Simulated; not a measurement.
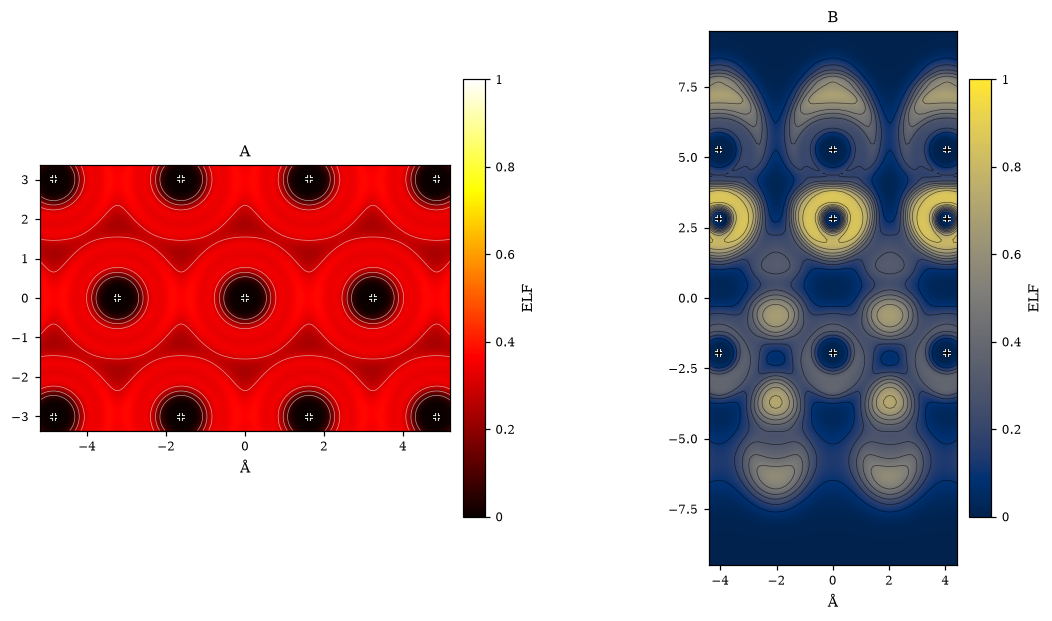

The ELF of 2 systems, each on a plane through atoms (crosses mark nuclei in the plane).

These are results of DFT PBEsol, scalar-relativistic, plane waves, PAW, not measurements.

System 1: ZnSn$_{3}$S$_{3}$ (slab), the (010) plane of the calculation cell, a cut from vacuum to vacuum. Relaxed with some atoms held in place (force components of up to 1.2 eV/Å remain on those).

```yaml
crystal:
  lattice:
    - [4.05837, 0.00000, 0.00000]
    - [-2.02919, 3.51465, 0.00000]
    - [0.00000, 0.00000, 27.28412]
  atoms:
    - { symbol: Sn, position: [0.33333, 0.66667, 0.31154] }
    - { symbol: S, position: [0.66667, 0.33333, 0.37226] }
    - { symbol: Sn, position: [0.00000, 0.00000, 0.43299] }
    - { symbol: S, position: [0.33333, 0.66667, 0.48446] }
    - { symbol: Sn, position: [0.66667, 0.33333, 0.55850] }
    - { symbol: S, position: [0.00000, 0.00000, 0.60830] }
    - { symbol: Zn, position: [0.00000, 0.00000, 0.69834] }
```

System 2: Sn, the (101̄) plane of the conventional cell. Space group I4/mmm.

### Match each panel to its system.

Panel A is system 2, Sn: the plane holds Sn. Sn–Sn (3.23 Å): the ELF is about 0.35 at the midpoint. Panel B is system 1, ZnSn$_{3}$S$_{3}$: the plane holds Sn, S and Zn. Zn–S (2.46 Å): the ELF peaks at about 0.85 in the valence shell of S, 0.8 Å from its nucleus, and is about 0.45 at the midpoint.

Wall time of the runs: PBEsol cell relaxation, 20 s on one thread of Intel Xeon Platinum 8259CL (Skylake/Cascade Lake); PBEsol relaxation (7 atoms), 59 s on 2 threads of Intel Xeon Platinum 8488C (Sapphire Rapids). Launch command of the longer: `dft run input.yaml --threads 2 --pin off --max-ram 5120MiB --backend cpu --events-out ev --progress --plain --runs-dir out`. This isn't a like-for-like benchmark. The hosts were shared, and the program was a development build.
